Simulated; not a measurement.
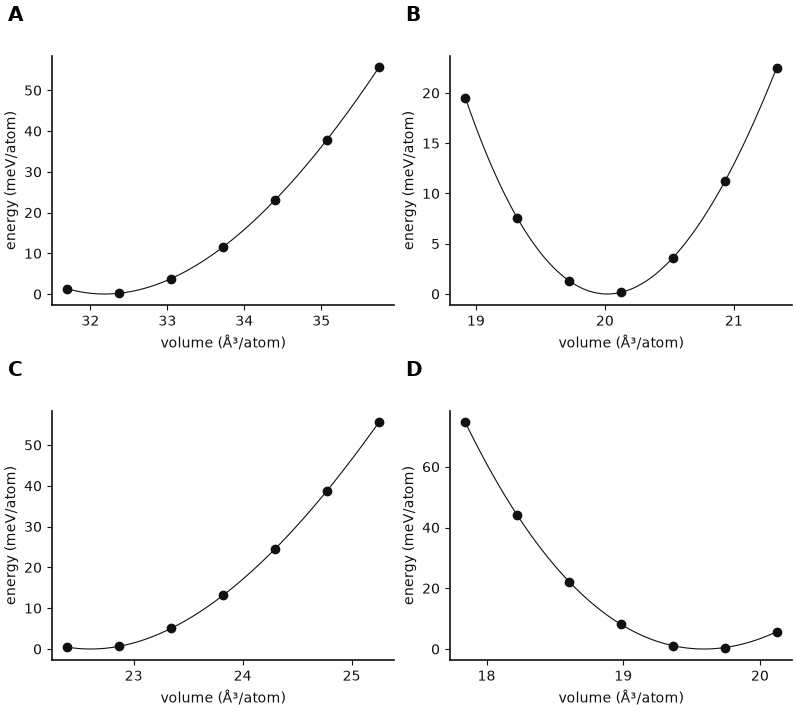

Each panel shows the energy against volume for one of these solids: BiTe, R-3m (No. 166); InAs, Fm-3m (No. 225); Si, P6_3/mmc (No. 194); TaS₂, P-3m1 (No. 164).

Calculation: all-electron LAPW DFT, no spin polarisation; energies at scaled volumes of the given cell, shape and fractions fixed, counted from the fit's minimum, third-order Birch-Murnaghan fit. Level: PBEsol.

### Match the panels to the solids.

A is BiTe (energy from 0.19 meV/atom to 55.62 meV/atom, V0 32.19 Å³/atom, B0 54.9 GPa); B is Si (energy from 0.16 meV/atom to 22.53 meV/atom, V0 20.02 Å³/atom, B0 93.6 GPa); C is InAs (energy from 0.46 meV/atom to 55.53 meV/atom, V0 22.61 Å³/atom, B0 71.5 GPa); D is TaS₂ (energy from 0.49 meV/atom to 74.63 meV/atom, V0 19.59 Å³/atom, B0 131 GPa).

For BiTe, limits of the calculation: spin-orbit coupling left out, heavy elements; the atomic fractions, and in a volume scan the shape, are frozen while scaling, which makes layered, chain and framework solids too stiff.

For Si, limits of the calculation: the atomic fractions, and in a volume scan the shape, are frozen while scaling, which makes layered, chain and framework solids too stiff.

For TaS₂, limits of the calculation: the atomic fractions, and in a volume scan the shape, are frozen while scaling, which makes layered, chain and framework solids too stiff.

Run times: 4 timed runs behind this (PBEsol equation of state; inputs of 2 to 4 atoms) needed 12 to 98 s of wall time each, on 1 to 2 threads of various AMD EPYC and Intel Xeon processors. The hosts were shared, so the times are rough. The program was a development build.
